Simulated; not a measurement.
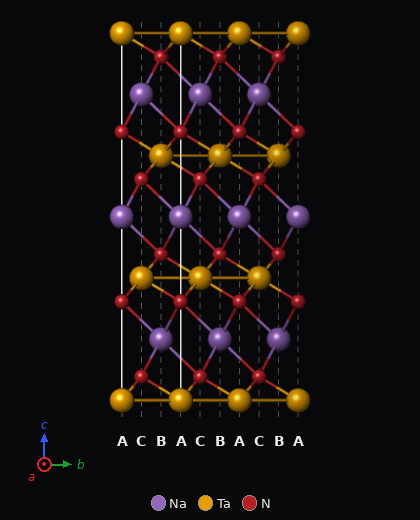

Projection along an edge of the hexagonal mesh, stacking direction c upwards. The dashed lines mark the three columns A (0, 0), B (1/3, 2/3) and C (2/3, 1/3). The sequence starts with the first layer at or above the cell's origin.

System NaTaN₂ (space group R-3m, No. 166); source of the atomic positions: the input geometry of an electronic-structure calculation (not necessarily at equilibrium).

Question: Read off the stacking sequence over one period.

Answer: Ta(A) – N(C) – Na(B) – N(A) – Ta(C) – N(B) – Na(A) – N(C) – Ta(B) – N(A) – Na(C) – N(B) (twelve layers in 16.90 Å).

Question: How are the N layers alone stacked?

Answer: N layers alone: CABCAB, the cubic type.

Question: Which positions between or in the N layers do the other atoms fill?

Answer: Na: three octahedral sites; Ta: three octahedral sites in each hexagonal cell.

Question: What short polytype symbol fits?

Answer: Polytype symbol O3, Delmas's symbol (site of Na and number of slabs in the repeat).

Time and hardware: the PBE single point behind this (16 atoms in its input) took 2 s of wall time on 4 threads (processor not recorded). Launch command: `dft run input.yaml --threads 4 --pin off --max-ram 5120MiB --backend cpu --events-out ev --progress --plain --runs-dir out`. The program was a development build.
